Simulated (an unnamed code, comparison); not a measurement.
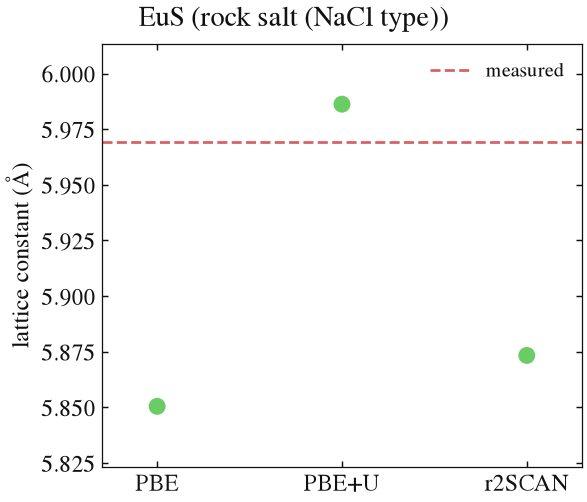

The plot gives the computed lattice constant a (Fm-3m, standard setting) by several levels of theory beside the measured value for EuS (rock salt (NaCl type)), space group Fm-3m (No. 225).

Calculation (unnamed code): density functional and related methods for the ideal system with static nuclei, beside a published experiment.

The measurement: powder X-ray diffraction; spark plasma sintered compact, 1200 C.

Settings: PBE: 420 eV, k mesh 10×10×10, own relaxed cell; PBE+U: 420 eV, k mesh 8×8×8, own relaxed cell; r2SCAN: 500 eV, k mesh 10×10×10, own relaxed cell.

Levels marked +U use U_eff: Eu 6 eV.

**What is the measured value?**

The measured value is 5.969099 Å.

**Which level comes nearest, and how far is each from the measurement?**

Nearest: PBE+U. From nearest to farthest: PBE+U 5.986 (+0.3 %); r2SCAN 5.873 (−1.6 %); PBE 5.850 (−2.0 %) (values in Å).

Keep in mind: about the measurement: Sintered polycrystal; unit not printed; table column headed sulfurization condition; lattice constant varies with sintering temperature; about the measurement and the calculation: same cubic lattice constant of the rock-salt phase; measured on a sintered polycrystal, presumably at room temperature, against a static cell; runs made as convergence tests (coarser mesh, lower cutoff, thinner slab) are left out here.

Notes kept with the whole set of runs made for this paper; some concern runs or levels that aren't shown here:
- Several PBE runs start on purpose from the saved state of the run before and warn of a different spin seed; their moments stay within 0.005 μB of the ground state's.
- Several PBE+U (300 eV and coarse mesh) runs start on purpose from the saved state of the run before and warn of a different spin seed; their moments stay within 0.005 μB of the ground state's.
- Several PBE+U runs start on purpose from the saved state of the run before and warn of a different spin seed; their moments stay within 0.005 μB of the ground state's.
- The PBE+U (300 eV and coarse mesh) energy-volume fit is poor and is not used.
- Under +U the open shells can settle in a state that is not the lowest; the run searched for lower states on a coarse mesh only.

Time and hardware: 5 of the runs behind this (unnamed code; inputs of 2 atoms) took 2.6 to 21 s of wall time each (median 3.6 s), on 1 to 4 threads of various Arm Neoverse and Intel Xeon processors. Of these: PBE+U single point (2 runs), 2.6 to 2.9 s each on 2 to 4 threads; PBE single point, 4.4 s on 2 threads; r2SCAN single point, 21 s on 2 threads. Launch command of the longest: `dft run input.yaml --threads 2 --pin off --max-ram 5120MiB --backend cpu --events-out ev --progress --plain --runs-dir out`. Each time covers all that its run computed. The hosts were shared, so the times are rough. The unnamed code was a development build.
